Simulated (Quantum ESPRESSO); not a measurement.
## Relaxation of cell and atoms, with input and output: NdN (part 2 of 2)

The same run, continued: NdN (Fm-3m, 2 atoms in the cell); Kohn-Sham DFT of a periodic cell, PBE, SSSP 1.3 efficiency PBE (Quantum ESPRESSO 7.5); cutoff 816.34 eV, 9×9×9 k-mesh, fermi-dirac of 0.05 eV, collinear spins. The structure derives from an entry of the Crystallography Open Database. The run did not end well.

Geometry of the input (Å; fractional positions):
```
0.0000  2.5660  2.5660
2.5660  0.0000  2.5660
2.5660  2.5660  0.0000
Nd 0.5000  0.5000  0.5000
N  0.0000  0.0000  0.0000
```

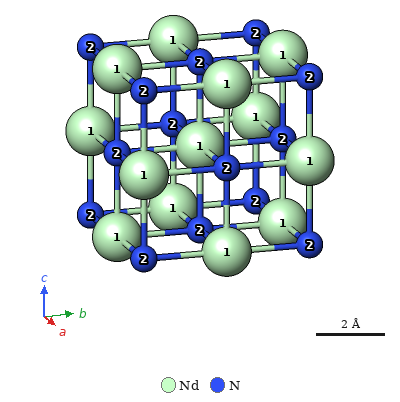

The input geometry (ball-and-stick view of the cell 4 times as large as that of the calculation, set on its symmetry axes, seen slightly off an axis; atoms are numbered from 1 in the order of the input). An atom can appear more than once, as a periodic image.

### Output, continued
```
   -23.0926  -4.2351  -3.7771  -3.6566   1.5217  11.3432  11.7549  12.2121
    13.4313  13.4573  13.5448  14.0564  14.7038  14.7661  14.8737  16.5301
    16.6517  17.4896  18.0683

          k = 0.3166-0.0000 0.0000 (  1804 PWs)   bands (ev):

   -23.0484  -4.4207  -3.8624  -3.8624   1.6301  10.8505  12.2597  12.2597
    13.4279  13.4992  13.4992  13.8279  14.4426  15.0064  15.0064  15.0638
    18.3253  18.5883  18.5883

          k = 0.3957 0.0791-0.0791 (  1786 PWs)   bands (ev):

   -23.0025  -4.7289  -3.9447  -3.9319   1.7324  10.8983  12.0170  12.1346
    13.3589  13.4078  13.5466  13.8190  14.3225  14.7115  14.7936  15.3482
    19.1892  19.4596  19.4843

          k = 0.4749 0.1583-0.1583 (  1786 PWs)   bands (ev):

   -22.9590  -5.0142  -4.0764  -3.9495   1.9045  10.9272  11.6610  11.8041
    13.3051  13.3120  13.5870  14.0071  14.2452  14.5010  14.6291  15.9335
    19.4792  20.0913  20.7896

          k =-0.1583-0.4749 0.4749 (  1786 PWs)   bands (ev):

   -22.9387  -5.1362  -4.2176  -3.9077   2.0978  10.5982  11.4354  11.7789
    13.2846  13.2882  13.5978  14.1213  14.2167  14.3412  14.6305  16.9765
    18.8615  19.8484  21.3842

          k =-0.0791-0.3957 0.3957 (  1793 PWs)   bands (ev):

   -22.9515  -5.0820  -4.2633  -3.8247   2.2305  10.3306  11.1855  12.0044
    13.2960  13.2978  13.5833  14.1012  14.2646  14.3127  14.6366  18.0222
    18.2354  18.9188  20.5919

          k = 0.0000-0.3166 0.3166 (  1785 PWs)   bands (ev):

   -22.9911  -4.9263  -4.1320  -3.7379   2.2113  10.3323  11.1452  12.0895
    13.3234  13.3324  13.5610  14.0367  14.3548  14.3750  14.6610  17.4382
    17.9355  18.8792  19.7094

          k = 0.4749-0.0000 0.0000 (  1752 PWs)   bands (ev):

   -22.9706  -4.7736  -4.0297  -4.0297   1.4110  11.4472  12.3209  12.3209
    13.3418  13.3843  13.5901  13.5901  14.2534  14.7628  14.9768  14.9768
    19.2813  19.6714  20.2752

          k = 0.5540 0.0791-0.0791 (  1786 PWs)   bands (ev):

   -22.9380  -4.8803  -4.1692  -4.0693   1.3275  11.8899  12.1719  12.2282
    13.2545  13.3054  13.6454  13.7825  14.2069  14.6714  14.7929  15.1305
    19.9146  20.4743  20.6421

          k =-0.0791-0.5540 0.5540 (  1781 PWs)   bands (ev):

   -22.9201  -4.8606  -4.4528  -4.0340   1.5250  11.4513  11.9224  12.3799
    13.2698  13.2851  13.6599  14.0430  14.1804  14.4965  14.6503  15.6664
    19.6068  20.5356  20.8057

          k =-0.0000-0.4749 0.4749 (  1790 PWs)   bands (ev):

   -22.9255  -4.8578  -4.5805  -3.9385   1.8840  10.8452  11.5186  12.3466
    13.2850  13.2913  13.6268  14.1440  14.1831  14.3387  14.6496  16.8251
    18.7096  19.7407  20.7073

          k = 0.6331-0.0000 0.0000 (  1756 PWs)   bands (ev):

   -22.9195  -4.9181  -4.1364  -4.1364   0.9927  12.3816  12.3816  12.5911
    13.0673  13.2915  13.7014  13.7014  14.1942  14.6664  14.9931  14.9931
    19.9205  20.1766  21.2449

          k = 0.0000-0.6331 0.6331 (  1782 PWs)   bands (ev):

   -22.9124  -4.8900  -4.2804  -4.1228   1.0814  12.1087  12.2737  12.7369
    13.1537  13.2838  13.7088  13.8241  14.1905  14.6560  14.8034  15.0864
    20.2316  20.6733  20.7455

          k = 0.3166 0.1583-0.0000 (  1798 PWs)   bands (ev):

   -23.0321  -4.6480  -3.9403  -3.7609   1.8804  10.6986  11.6480  12.1595
    13.3696  13.4012  13.5380  13.9521  14.4113  14.6311  14.7333  15.9836
    18.2998  18.6868  18.9776

          k = 0.3957 0.2374-0.0791 (  1798 PWs)   bands (ev):

   -22.9820  -4.9750  -4.0667  -3.8190   2.1123  10.5122  11.3198  11.9662
    13.3176  13.3291  13.5651  14.0202  14.3025  14.4398  14.6442  16.5208
    19.0299  19.1825  20.0379

          k =-0.2374-0.3957 0.5540 (  1790 PWs)   bands (ev):

   -22.9490  -5.1843  -4.1128  -3.8823   2.2408  10.3572  11.3219  11.6632
    13.2882  13.2901  13.5845  14.1093  14.2472  14.3278  14.6241  17.4101
    18.5134  19.7857  21.2075

          k = 0.4749 0.1583 0.0000 (  1788 PWs)   bands (ev):

   -22.9632  -4.8625  -4.1202  -3.9836   1.6718  11.2197  11.8067  12.1959
    13.3227  13.3333  13.5893  13.8695  14.2490  14.6030  14.6811  15.5575
    19.3943  20.0602  20.1084

          k =-0.1583-0.4749 0.6331 (  1778 PWs)   bands (ev):

   -22.9327  -4.9330  -4.2900  -4.0540   1.7413  11.0970  11.8871  12.0763
    13.2925  13.2952  13.6310  14.0390  14.2034  14.4226  14.6491  16.1136
    18.9838  20.5238  20.6256

          k =-0.0791-0.3957 0.5540 (  1783 PWs)   bands (ev):

   -22.9255  -4.9302  -4.4308  -4.0197   1.8905  10.7809  11.7408  12.1642
    13.2881  13.2910  13.6336  14.1314  14.1885  14.3268  14.6465  17.1256
    17.9343  20.4255  20.8091

          k = 0.0000-0.3166 0.4749 (  1796 PWs)   bands (ev):

   -22.9451  -4.9607  -4.3413  -3.9133   2.0348  10.6128  11.4161  12.1728
    13.3019  13.3027  13.5994  14.0747  14.2410  14.3446  14.6503  17.0766
    18.3859  19.7394  20.2865

          k =-0.0791-0.5540 0.7123 (  1771 PWs)   bands (ev):

   -22.9182  -4.8624  -4.2345  -4.2055   1.2764  11.8049  12.2470  12.4812
    13.2315  13.2892  13.6884  13.8888  14.1878  14.5988  14.6588  15.3971
    19.8008  20.2299  21.3280

          k =-0.0000-0.4749 0.6331 (  1779 PWs)   bands (ev):

   -22.9132  -4.7301  -4.5364  -4.1595   1.5157  11.2997  12.1100  12.5193
    13.2735  13.2856  13.6883  14.0644  14.1699  14.4163  14.6546  15.9852
    18.8299  20.4200  21.0949

          k =-0.0791-0.3957 0.7123 (  1788 PWs)   bands (ev):

   -22.9154  -4.7306  -4.4734  -4.2484   1.6753  10.9990  12.2345  12.2784
    13.2888  13.2908  13.6835  14.1018  14.1658  14.3403  14.6542  16.7951
    17.8046  20.3627  21.1704

 ------ SPIN DOWN ----------

          k = 0.0000 0.0000 0.0000 (  1807 PWs)   bands (ev):

   -21.8142  -2.6136  -2.6136  -2.6136   0.7552  12.4885  12.4885  12.4885
    15.2016  16.5387  16.5387  16.5387  16.5829  16.5829  16.5829  16.6096
    16.6096  16.6096  17.4828

          k = 0.0791 0.0791-0.0791 (  1799 PWs)   bands (ev):

   -21.7918  -2.9611  -2.6282  -2.6282   1.0940  12.0773  12.2642  12.2642
    15.1204  16.0843  16.1853  16.1853  16.4255  16.4255  16.6114  17.0963
    17.1550  17.1550  18.1367

          k = 0.1583 0.1583-0.1583 (  1799 PWs)   bands (ev):

   -21.7346  -3.6545  -2.6649  -2.6649   1.7656  11.1917  11.7561  11.7561
    15.0648  15.8883  15.9085  15.9085  16.2933  16.2933  16.6159  17.6187
    18.0202  18.0202  19.4609

          k = 0.2374 0.2374-0.2374 (  1820 PWs)   bands (ev):

   -21.6683  -4.2795  -2.7057  -2.7057   2.3685  10.3409  11.2593  11.2593
    15.1911  15.7621  15.7621  15.8267  16.2388  16.2388  16.6211  18.1602
    19.0778  19.0778  20.7763

          k = 0.3166 0.3166-0.3166 (  1790 PWs)   bands (ev):

   -21.6243  -4.6343  -2.7319  -2.7319   2.7132   9.8378  10.9702  10.9702
    15.3401  15.7028  15.7028  15.8136  16.2205  16.2205  16.6245  18.6362
    19.9135  19.9135  21.4516

          k = 0.1583-0.0000 0.0000 (  1812 PWs)   bands (ev):

   -21.7844  -2.9652  -2.6795  -2.6795   1.1622  11.6541  12.4481  12.4481
    15.0527  16.1145  16.1305  16.1305  16.3233  16.5419  16.6005  16.6005
    17.6053  17.6053  17.9755

          k = 0.2374 0.0791-0.0791 (  1805 PWs)   bands (ev):

   -21.7390  -3.4667  -2.7437  -2.7084   1.6078  11.0641  12.1187  12.2216
    14.9249  15.8932  15.9555  15.9730  16.1873  16.4051  16.6019  16.8473
    18.3596  18.4339  18.8357

          k = 0.3166 0.1583-0.1583 (  1811 PWs)   bands (ev):

   -21.6757  -4.0596  -2.7908  -2.7579   2.0977  10.5865  11.5184  11.7483
    15.0328  15.7538  15.8168  15.8466  16.1666  16.2927  16.6030  17.3083
    19.1382  19.4418  20.2541

          k = 0.3957 0.2374-0.2374 (  1797 PWs)   bands (ev):

   -21.6242  -4.4711  -2.8309  -2.7995   2.4391  10.2237  11.1707  11.2954
    15.2694  15.6735  15.7287  15.8152  16.1796  16.2385  16.6054  18.0079
    19.4955  20.1752  21.6062

          k =-0.2374-0.3957 0.3957 (  1775 PWs)   bands (ev):

   -21.6094  -4.5822  -2.8912  -2.7661   2.5553  10.0515  11.0385  11.2361
    15.3640  15.6514  15.7058  15.8116  16.2074  16.2090  16.6050  18.6568
    19.3225  20.0587  22.0113

          k =-0.1583-0.3166 0.3166 (  1795 PWs)   bands (ev):

   -21.6387  -4.3682  -2.9061  -2.7057   2.4124  10.2158  11.0521  11.5948
    15.2347  15.7002  15.7414  15.8238  16.1924  16.2471  16.6009  18.1908
    19.1783  19.5698  21.0745

          k =-0.0791-0.2374 0.2374 (  1797 PWs)   bands (ev):

   -21.6976  -3.8935  -2.8595  -2.6458   2.0207  10.7237  11.3347  12.0672
    15.0538  15.7959  15.8466  15.8794  16.1942  16.3113  16.5958  17.6539
    18.1601  19.1520  19.6129

          k =-0.0000-0.1583 0.1583 (  1805 PWs)   bands (ev):

   -21.7579  -3.3300  -2.7509  -2.6149   1.4894  11.4404  11.8029  12.3729
    15.0327  15.9354  15.9978  16.0384  16.2427  16.4086  16.5976  17.3003
    17.4085  18.1743  18.5001

          k = 0.3166-0.0000 0.0000 (  1804 PWs)   bands (ev):

   -21.7088  -3.5296  -2.8431  -2.8431   1.5901  10.8845  12.4542  12.4542
    14.5600  15.7969  15.9794  15.9794  15.9827  16.4098  16.6380  16.6380
    18.7878  19.2308  19.2308

          k = 0.3957 0.0791-0.0791 (  1786 PWs)   bands (ev):

   -21.6576  -3.8631  -2.9297  -2.9168   1.6779  10.9548  12.1758  12.2989
    14.5044  15.6961  15.8642  15.8958  15.9922  16.3256  16.6223  16.7454
    19.6134  20.1114  20.1453

          k = 0.4749 0.1583-0.1583 (  1786 PWs)   bands (ev):

   -21.6091  -4.1764  -3.0723  -2.9325   1.8485  11.0677  11.7151  11.8889
    14.8944  15.6202  15.7901  15.8157  16.0335  16.2547  16.5954  17.0267
    19.9391  20.7528  21.3020

          k =-0.1583-0.4749 0.4749 (  1786 PWs)   bands (ev):

   -21.5863  -4.3166  -3.2279  -2.8835   2.0551  10.7508  11.4598  11.8259
    15.3148  15.5457  15.7327  15.8033  16.1187  16.2071  16.5802  17.6927
    19.3248  20.5703  21.8350

          k =-0.0791-0.3957 0.3957 (  1793 PWs)   bands (ev):

   -21.6006  -4.2689  -3.2779  -2.7908   2.2084  10.4504  11.1770  12.1048
    15.3179  15.5934  15.7345  15.8154  16.1706  16.2092  16.5714  18.5027
    18.7370  19.7157  21.0781

          k = 0.0000-0.3166 0.3166 (  1785 PWs)   bands (ev):

   -21.6448  -4.1061  -3.1355  -2.6964   2.2069  10.4281  11.1262  12.2261
    15.1385  15.6946  15.7828  15.8500  16.1545  16.2725  16.5736  17.9635
    18.7869  19.3197  20.2341

          k = 0.4749-0.0000 0.0000 (  1752 PWs)   bands (ev):

   -21.6222  -3.8789  -3.0238  -3.0238   1.2986  11.4999  12.5928  12.5928
    13.9634  15.6302  15.8353  15.9282  15.9282  16.3002  16.6948  16.6948
    19.7522  20.2030  20.9597

          k = 0.5540 0.0791-0.0791 (  1786 PWs)   bands (ev):

   -21.5858  -3.9794  -3.1829  -3.0653   1.1961  12.0093  12.3471  12.4737
    14.1123  15.5886  15.8016  15.8733  15.9238  16.2552  16.6654  16.7616
    20.3700  20.9648  21.2561

          k =-0.0791-0.5540 0.5540 (  1781 PWs)   bands (ev):

   -21.5658  -3.9622  -3.5102  -3.0242   1.4240  11.6260  12.0567  12.4541
    14.7726  15.5388  15.7877  15.7892  15.9602  16.2152  16.6039  16.9544
    20.1219  21.2353  21.2923

          k =-0.0000-0.4749 0.4749 (  1790 PWs)   bands (ev):

   -21.5716  -4.0148  -3.6192  -2.9171   1.8263  10.9792  11.5600  12.4534
    15.3668  15.4416  15.7421  15.7964  16.0930  16.1833  16.5706  17.5806
    19.1861  20.5357  21.1748

          k = 0.6331-0.0000 0.0000 (  1756 PWs)   bands (ev):

   -21.5654  -3.9892  -3.1389  -3.1389   0.8022  12.6461  12.7418  12.7418
    13.6006  15.5798  15.7844  15.9141  15.9141  16.2430  16.7452  16.7452
    20.3587  20.6815  22.0008

          k = 0.0000-0.6331 0.6331 (  1782 PWs)   bands (ev):

   -21.5574  -3.9512  -3.3202  -3.1231   0.9122  12.3761  12.5671  12.7998
    13.9694  15.5691  15.7788  15.8699  15.9111  16.2285  16.6890  16.7818
    20.6530  21.2253  21.2991

          k = 0.3166 0.1583-0.0000 (  1798 PWs)   bands (ev):

   -21.6906  -3.7924  -2.9277  -2.7263   1.8615  10.7573  11.7077  12.3203
    14.8531  15.7721  15.8763  15.8957  16.1107  16.3416  16.5872  16.9859
    18.9683  19.1547  19.5859

          k = 0.3957 0.2374-0.0791 (  1798 PWs)   bands (ev):

   -21.6347  -4.1499  -3.0631  -2.7876   2.0903  10.6196  11.3241  12.0846
    15.0465  15.6736  15.7826  15.8364  16.1160  16.2690  16.5818  17.3558
    19.5375  19.8057  20.5504

          k =-0.2374-0.3957 0.5540 (  1790 PWs)   bands (ev):

   -21.5977  -4.3760  -3.1097  -2.8580   2.2137  10.4931  11.3310  11.7156
    15.3142  15.5920  15.7283  15.8091  16.1559  16.2126  16.5816  18.0402
    19.0069  20.4603  21.6762

          k = 0.4749 0.1583 0.0000 (  1788 PWs)   bands (ev):

   -21.6139  -3.9956  -3.1221  -2.9745   1.5946  11.3151  11.8988  12.3983
    14.5365  15.6276  15.8276  15.8326  15.9907  16.2744  16.6059  16.8632
    19.8767  20.6018  20.7954

          k =-0.1583-0.4749 0.6331 (  1778 PWs)   bands (ev):

   -21.5797  -4.0699  -3.3077  -3.0579   1.6695  11.2195  11.9491  12.2217
    14.9613  15.5592  15.7713  15.7995  16.0298  16.2205  16.5833  17.1429
    19.5084  21.0097  21.3204

          k =-0.0791-0.3957 0.5540 (  1783 PWs)   bands (ev):

   -21.5716  -4.0808  -3.4604  -3.0168   1.8364  10.8832  11.8213  12.2650
    15.3627  15.4519  15.7411  15.7944  16.1200  16.1684  16.5681  17.8240
    18.5214  21.1466  21.2604

          k = 0.0000-0.3166 0.4749 (  1796 PWs)   bands (ev):

   -21.5935  -4.1280  -3.3615  -2.8943   1.9974  10.7184  11.4340  12.3139
    15.2165  15.5787  15.7499  15.8134  16.1244  16.2151  16.5660  17.7751
    18.8914  20.4515  20.7865

          k =-0.0791-0.5540 0.7123 (  1771 PWs)   bands (ev):

   -21.5638  -3.9376  -3.2457  -3.2454   1.1427  11.9936  12.4942  12.5507
    14.3180  15.5623  15.7840  15.8233  15.9519  16.2266  16.6362  16.8574
    20.3459  20.7322  21.7796

          k =-0.0000-0.4749 0.6331 (  1779 PWs)   bands (ev):

   -21.5582  -3.7798  -3.6320  -3.1779   1.4226  11.4211  12.2843  12.6151
    14.9170  15.5102  15.7736  15.7804  16.0008  16.1955  16.5898  17.0966
    19.4016  20.8626  21.8534

          k =-0.0791-0.3957 0.7123 (  1788 PWs)   bands (ev):

   -21.5605  -3.8277  -3.5037  -3.3021   1.6073  11.0846  12.3439  12.4357
    15.2273  15.4545  15.7547  15.7825  16.0889  16.1606  16.5691  17.5852
    18.4245  20.8186  21.9274

     the Fermi energy is    13.7605 ev

!    total energy              =    -557.77749834 Ry
     estimated scf accuracy    <          1.3E-12 Ry
     smearing contrib. (-TS)   =      -0.00108758 Ry
     internal energy E=F+TS    =    -557.77641076 Ry

     The total energy is F=E-TS. E is the sum of the following terms:
     one-electron contribution =      -9.15146384 Ry
     hartree contribution      =      21.86614877 Ry
     xc contribution           =     -19.62653209 Ry
     ewald contribution        =    -121.09103197 Ry
     one-center paw contrib.   =    -429.77353163 Ry

     total magnetization       =     2.98 Bohr mag/cell
     absolute magnetization    =     3.30 Bohr mag/cell

     convergence has been achieved in  19 iterations

     Forces acting on atoms (cartesian axes, Ry/au):

     atom    1 type  1   force =    -0.00000000   -0.00000000    0.00000000
     atom    2 type  2   force =     0.00000000    0.00000000   -0.00000000

     Total force =     0.000000     Total SCF correction =     0.000000

     Computing stress (Cartesian axis) and pressure

          total   stress  (Ry/bohr**3)                   (kbar)     P=        0.34
   0.00000231   0.00000000   0.00000000            0.34        0.00        0.00
   0.00000000   0.00000231   0.00000000            0.00        0.34        0.00
   0.00000000   0.00000000   0.00000231            0.00        0.00        0.34

     Energy error            =      6.6E-05 Ry
     Gradient error          =      2.6E-30 Ry/Bohr
     Cell gradient error     =      3.4E-01 kbar

     number of scf cycles    =   3
     number of bfgs steps    =   2

     enthalpy           old  =    -557.7774319027 Ry
     enthalpy           new  =    -557.7774983423 Ry

     CASE: enthalpy          _new < enthalpy          _old

     new trust radius        =       0.0002745921 bohr
     new conv_thr            =            4.0E-12 Ry

     new unit-cell volume =    223.15936 a.u.^3 (    33.06881 Ang^3 )
     density =      7.94642 g/cm^3

CELL_PARAMETERS (alat=  6.85757422)
   0.000000000   0.702033530   0.702033530
   0.702033530   0.000000000   0.702033530
   0.702033530   0.702033530  -0.000000000

ATOMIC_POSITIONS (alat)
Nd               0.7020335302        0.7020335302        0.7020335302
N                0.0000000000        0.0000000000       -0.0000000000

     NEW-OLD atomic charge density approx. for the potential
     New effective cutoffs (rho, wfc):  485.45   60.86
     Generating pointlists ...

     Self-consistent Calculation

     iteration #  1     ecut=    60.00 Ry     beta= 0.30
     Davidson diagonalization with overlap
     ethr =  1.00E-06,  avg # of iterations =  2.0

     Threshold (ethr) on eigenvalues was too large:
     Diagonalizing with lowered threshold

     Davidson diagonalization with overlap
     ethr =  4.08E-08,  avg # of iterations =  1.0

     total energy              =    -557.77749471 Ry
     estimated scf accuracy    <       0.00000759 Ry

     total magnetization       =     2.98 Bohr mag/cell
     absolute magnetization    =     3.30 Bohr mag/cell

     iteration #  2     ecut=    60.00 Ry     beta= 0.30
     Davidson diagonalization with overlap
     ethr =  3.99E-08,  avg # of iterations =  1.9

     total energy              =    -557.77749810 Ry
     estimated scf accuracy    <       0.00001043 Ry

     total magnetization       =     2.98 Bohr mag/cell
     absolute magnetization    =     3.30 Bohr mag/cell

     iteration #  3     ecut=    60.00 Ry     beta= 0.30
     Davidson diagonalization with overlap
     ethr =  3.99E-08,  avg # of iterations =  1.0
```

The PBE cell relaxation behind this (2 atoms in its input) was stopped at its time limit after 16 min of wall time on one thread of Intel Xeon Platinum 8259CL (Skylake/Cascade Lake). The command was `OMP_NUM_THREADS=1 pw.x -in pw.in > pw.out`. The host was shared, so the time is rough.
